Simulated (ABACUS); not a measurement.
# Energy of Na along an even scaling of the cell

System: Na (I4/mmm, 1 atom in the cell).
Method: Kohn-Sham DFT of a periodic cell, PBE, PseudoDojo NC SR 0.4.1 PBE standard, no spin polarisation (ABACUS 3.10.1).

The 7 runs differ only in the geometry, by an even scaling of the cell at fixed fractional positions. The structure derives from a Materials Project entry.

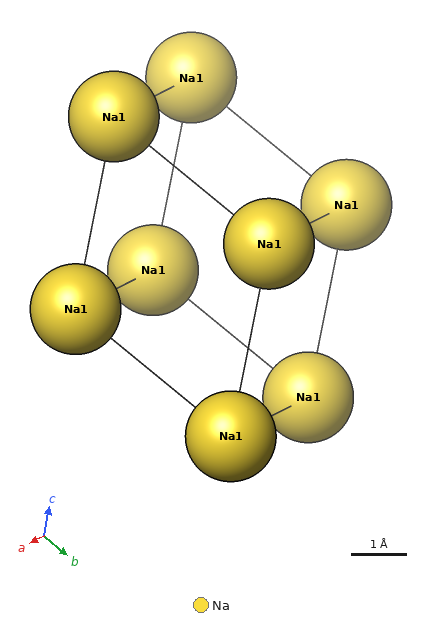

Figure 1. The structure of run 4 (spheres-only view of the cell of the calculation, seen slightly off an axis; atoms are numbered from 1 in the order of the input).

### Input of run 4
```
INPUT_PARAMETERS
suffix              Na
calculation         scf
basis_type          pw
pseudo_dir          ./
symmetry            1
dft_functional      pbe
ecutwfc             89
pseudo_rcut         10
nspin               1
nbands              9
ks_solver           dav
smearing_method     fd
smearing_sigma      0.00367493
scf_thr             1e-08
scf_nmax            100
mixing_type         broyden
mixing_beta         0.7
cal_force           1
cal_stress          1
kpar                4
```

### File STRU of run 4
```
ATOMIC_SPECIES
Na 22.9898 Na.upf

LATTICE_CONSTANT
1.8897261246

LATTICE_VECTORS
-1.8882910800 1.8882910800 2.6372766800
1.8882910800 -1.8882910800 2.6372766800
1.8882910800 1.8882910800 -2.6372766800

ATOMIC_POSITIONS
Direct

Na
0.0
1
0.0000000000 0.0000000000 0.0000000000 1 1 1
```

### File KPT of run 4
```
K_POINTS
0
Gamma
10 10 10 0 0 0
```

Command:
```bash
OMP_NUM_THREADS=1 mpirun -np 4 abacus > log
```

Run 3 differs from it as follows:
```diff
--1.8882910800 1.8882910800 2.6372766800
-1.8882910800 -1.8882910800 2.6372766800
-1.8882910800 1.8882910800 -2.6372766800
+-1.8756176036 1.8756176036 2.6195763032
+1.8756176036 -1.8756176036 2.6195763032
+1.8756176036 1.8756176036 -2.6195763032
```

### Results, with one run withheld

| run | volume per atom (Å³) | free energy per atom, from the lowest run given (meV) | pressure (GPa) |
| --- | --- | --- | --- |
| 1 | 35.357 | 2.15 | 0.41 |
| 2 | 36.110 | 0.62 | 0.23 |
| 3 | 36.862 | ? | ? |
| 4 | 37.614 | 0.00 | −0.10 |
| 5 | 38.367 | 0.76 | −0.24 |
| 6 | 39.119 | 2.15 | −0.37 |
| 7 | 39.871 | 4.12 | −0.48 |

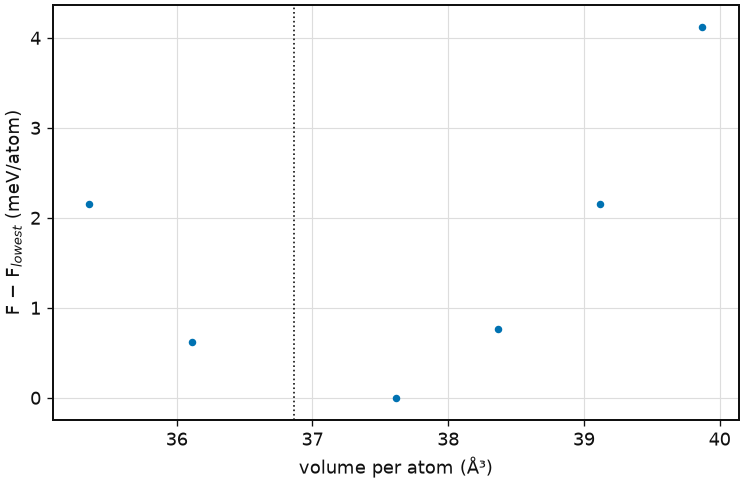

Figure 2. Free energy per atom of the runs given; the dotted line marks run 3.

Fit the runs given and predict run 3.

A cubic polynomial in V^(−2/3) (the Birch–Murnaghan form), fitted to the 6 runs given, misses them by under 0.01 meV per atom. With x = V^(−2/3) − 0.08897 Å⁻², it reads F = 0.039479 − 411.61 x + 2.5053e+05 x² − 5.6461e+05 x³ (meV per atom). At run 3 it gives −0.07 meV per atom, and the run itself gives −0.07. The slope of the fit gives a pressure −dF/dV of 0.06 GPa there, and the run prints 0.06 GPa. The fit has its minimum at 37.165 Å³ per atom, where V d²F/dV² gives 7.7 GPa. Cell shape and fractional positions are held, so this is the stiffness under even scaling; the relaxed bulk modulus wasn't computed.

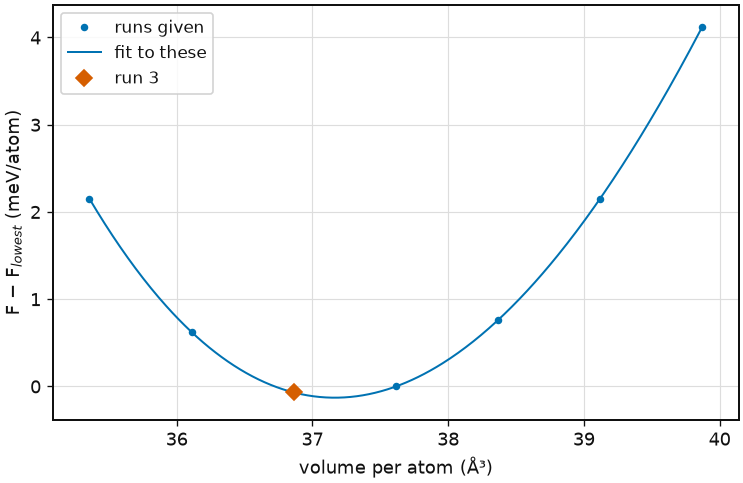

Figure 3. The fit and the withheld run.

### Some lines of the output (run 3)
```
[...]
                          Volume (Bohr^3) = 248.758
                             Volume (A^3) = 36.862
 E_Fermi        0.1234756515         1.6799724242
 E_Fermi        0.1207911455         1.6434478474
 E_Fermi        0.1196176566         1.6274817113
 E_Fermi        0.1191824894         1.6215609570
 E_KS(sigma->0) -91.4281161232       -1243.9433366815
 E_Fermi        0.1191909782         1.6216764542
 final etot is -1243.9460358 eV
 EFERMI = 1.6216764542 eV
 TOTAL-PRESSURE: 0.566979 KBAR
 !FINAL_ETOT_IS -1243.9460357902164560 eV
```

Run times: 7 timed runs behind this (PBE equation of state) needed 8.9 to 9.4 s of wall time each (median 9.1 s), on 4 MPI ranks of AMD EPYC 7B13 (Zen 3). The hosts were shared with other jobs.
